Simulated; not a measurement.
**NbGeSb (001): surface energy and levels**

Aim: for NbGeSb, find the bulk's equilibrium cell, then cut the (001) surface, relax it and get its surface energy and levels.

Computed with an electronic-structure code (DFT PBE, scalar-relativistic, plane waves, PAW, unless a step's input says otherwise).

**1. The starting structure**

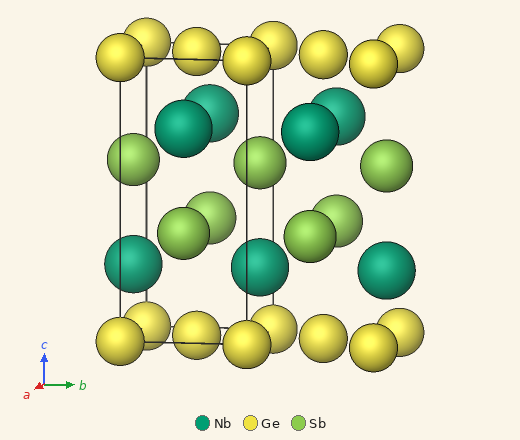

The starting structure, seen slightly off an axis (niobium teal, germanium yellow, antimony green). 1×2×1 cells are drawn. Atoms on the faces are drawn again on the opposite ones.

As a file:

```
Nb Ge Sb
1.0
     3.73531    0.00000    0.00000
     0.00000    3.73531    0.00000
     0.00000    0.00000    8.25800
Nb Ge Sb
2 2 2
Direct
  0.00000 0.50000 0.75486
  0.50000 0.00000 0.24514
  0.00000 0.00000 0.00000
  0.50000 0.50000 0.00000
  0.00000 0.50000 0.38642
  0.50000 0.00000 0.61358
```

The structure comes from the Materials Project (structure only).

**2. Quick check of gap, pressure and forces**

input.yaml reads:

```yaml
crystal:
  lattice:
    - [3.73531131, 0.0, 0.0]
    - [0.0, 3.73531131, 0.0]
    - [0.0, 0.0, 8.2580047]
  atoms:
    - { symbol: Nb, position: [0.0, 0.5, 0.75486466] }
    - { symbol: Nb, position: [0.5, 0.0, 0.24513534] }
    - { symbol: Ge, position: [0.0, 0.0, 0.0] }
    - { symbol: Ge, position: [0.5, 0.5, 0.0] }
    - { symbol: Sb, position: [0.0, 0.5, 0.38642181] }
    - { symbol: Sb, position: [0.5, 0.0, 0.61357819] }
basis:
  ecutwfc: 420
kpoints:
  mp_grid: { grid: [6, 6, 2] }
hamiltonian:
  xc: pbe
scf:
  occupations: { method: gaussian, width: 0.1 }
output:
  forces: true
  stress: true
  eigenvalues: true
```

Command:

```bash
dft run input.yaml --threads 2 --pin off --max-ram 5120MiB --backend cpu --events-out ev --progress --plain --runs-dir out
```

The log of the run, cut to the lines that bear on the results:

```text
[...]
SCF converged after 8 iterations
Free energy (F): -30665.537447 eV
[...]
E sigma→0 (E₀):  -30665.532724 eV
Entropy (-TS):   -0.009445 eV (-1.574 meV/atom)
Fermi energy:    15.211481 eV
[...]
--- Forces (eV/Å), atoms counted from 1 ---
  atom   1  Nb    -0.00000000     0.00000000    -0.01768655
  atom   2  Nb     0.00000000     0.00000000     0.01768655
  atom   3  Ge     0.00000000     0.00000000     0.00000000
  atom   4  Ge     0.00000000     0.00000000    -0.00000000
  atom   5  Sb     0.00000000     0.00000000     0.07359490
  atom   6  Sb     0.00000000     0.00000000    -0.07359490
[...]
--- Stress (GPa, compression-positive) ---
        1.328396       0.000000       0.000000
        0.000000       1.328396       0.000000
        0.000000       0.000000       1.194626
  P = ⅓ Tr σ = 1.2838 GPa (12.838 kbar)
--- Band table (eV; the first three rows and the last of 20) ---
[...]
```

Wall time 4.5 s (2 threads of Arm Neoverse V1, shared host); peak memory 0.45 GiB.

From the probe: pressure 1.3 GPa, largest force 0.07 eV/Å, gap on this mesh none (metal). By this gap the next run takes a mesh of 10×10×6.

(Continued in part 2 of 4.)
